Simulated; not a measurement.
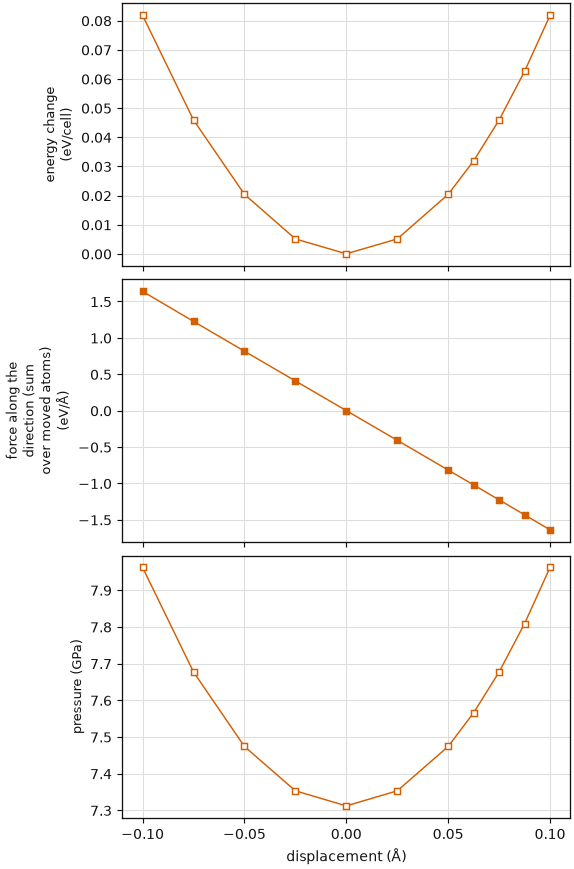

Figure. Energy change, force along the direction (sum over moved atoms) and pressure against displacement for PtSe₂, space group P-3m1 (No. 164).

The points at displacement −0.075, −0.025, 0.05 and 0.1 follow from computed ones by symmetry.

The energy rises on both sides of the starting structure, which is therefore the lowest of these points. The energy change is 0.0818 eV/cell at displacement −0.1000 Å and 0.0818 eV/cell at 0.1000 Å; the lowest computed point is at displacement 0.0000 Å (0.0000 eV/cell), and no other minimum shows. The force along the direction (sum over moved atoms) falls from 1.64 eV/Å at displacement −0.1000 Å to −1.64 eV/Å at 0.1000 Å, and changes sign near 0.000 Å. The pressure goes from 7.962 GPa at displacement −0.1000 Å to 7.962 GPa at 0.1000 Å, not monotonically, with a low of 7.312 GPa at 0.0000 Å. The harmonic force constant k (E = k x²/2 near the start) is 16.3 eV/Å².

Computed with an electronic-structure code: all atoms of one element of a crystal moved along a line, all else fixed, by plane-wave density functional theory with PAW datasets, free energies less that of the undisturbed cell, pressure positive in compression; scalar-relativistic. Level: PBE, no spin polarisation.

wave cutoff 420 eV; k mesh 12×12×10; occupations Gaussian; smearing width 0.15 eV; k shift (0, 0, 0) (mesh steps); start as given; moved element Se; direction (0, 1, 0) (Cartesian unit vector).

The given structure:
```yaml
crystal:
  lattice:
    - [3.72400, 0.00000, 0.00000]
    - [-1.86200, 3.22508, 0.00000]
    - [0.00000, 0.00000, 5.06200]
  atoms:
    - { symbol: Pt, position: [0.00000, 0.00000, 0.00000] }
    - { symbol: Se, position: [0.33333, 0.66667, 0.25000] }
    - { symbol: Se, position: [0.66667, 0.33333, 0.75000] }
```

Note: reference crystal is not relaxed.

Run times: 7 of the runs behind this (PBE single point; inputs of 3 atoms) took 5.3 s to 2.2 min of wall time each (median 1.7 min), on one thread of AMD EPYC 9R45 (Zen 5) or Intel Xeon at 2.5 GHz (Skylake/Cascade Lake). Launch command: `dft run input.yaml --threads 1 --pin off --max-ram 2560MiB --backend cpu --events-out ev --progress --plain --runs-dir out`. The hosts were shared, so the times are rough. The program was a development build.
